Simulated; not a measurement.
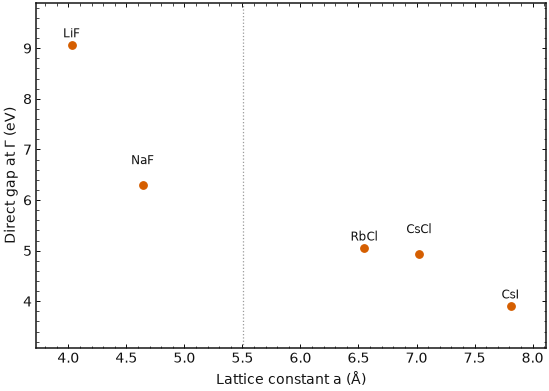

Direct gap at Γ, for six rocksalt crystals against the lattice constant, each in its database cell. All by LAPW with PBE, without spin-orbit coupling, no moments; potentials: all-electron LAPW.

| compound | a (Å) | k mesh | Γ (eV) |
| --- | --- | --- | --- |
| LiF | 4.028 | 10×10×10 | 9.07 |
| NaF | 4.640 | 10×10×10 | 6.29 |
| RbCl | 6.548 | 6×6×6 | 5.05 |
| CsCl | 7.020 | 6×6×6 | 4.93 |
| CsI | 7.810 | 6×6×6 | 3.90 |

> LiBr (a = 5.501 Å, dotted line) is left out. Estimate its value at Γ.

A straight line through the other values at Γ gives 6.43 eV. The run gives 4.94 eV at Γ, so the line misses by 1.49 eV: a straight line in the lattice constant doesn't capture this level.

> Does the value at Γ follow the lattice constant?

Loosely: it tends to fall by about 1.1 eV per Å (correlation −0.87). More than one element changes from compound to compound, so size isn't the only cause. The lowest value is 3.90 eV (CsI) and the highest 9.07 eV (LiF).

LDA, GGA and most meta-GGA functionals understate gaps. Spin-orbit coupling is left out, which matters for Cs, I and Br. The usual form of CsCl is CsCl-type. The usual form of CsI is CsCl-type.

Cost: 6 timed runs behind this (inputs of 2 atoms) took 3.3 to 10 s of wall time each (median 5.4 s), on one thread of various Arm Neoverse and Intel Xeon processors (where recorded). Some hosts were shared, and the program was a development build.
